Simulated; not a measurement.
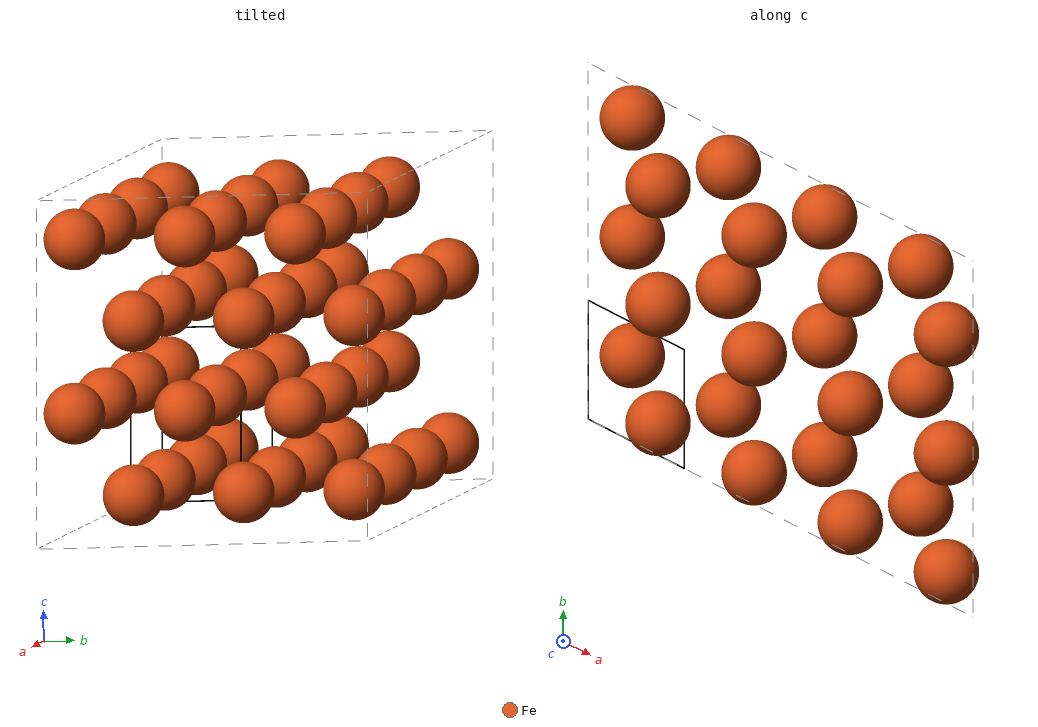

Structure drawing (spheres-only), viewed slightly off an axis and along the c axis. Shown are 4×3×2 repeats of the unit cell, one of them outlined in solid lines. Cell: a = 2.464 Å, b = 2.706 Å, c = 4.273 Å, α = 90.05°, β = 89.90°, γ = 117.24°.

The element is iron. Strictly the space group is P-1 (No. 2, within 0.01 Å). It is a distorted form of a primitive hexagonal structure, space group P6_3/mmc (No. 194) within 0.60 Å: hexagonal close-packed (Mg type). The cell holds two atoms.

The structure comes from a structure listed in the Materials Project. The cell was then strained or its atoms displaced on purpose. It was set up as input for a calculation with the program.

Timing: the run behind this (2 atoms in its input) lasted 0.69 s of wall time on one thread of Arm Neoverse V1, with a peak memory of 0.19 GiB. The host was shared, and the program was a development build.
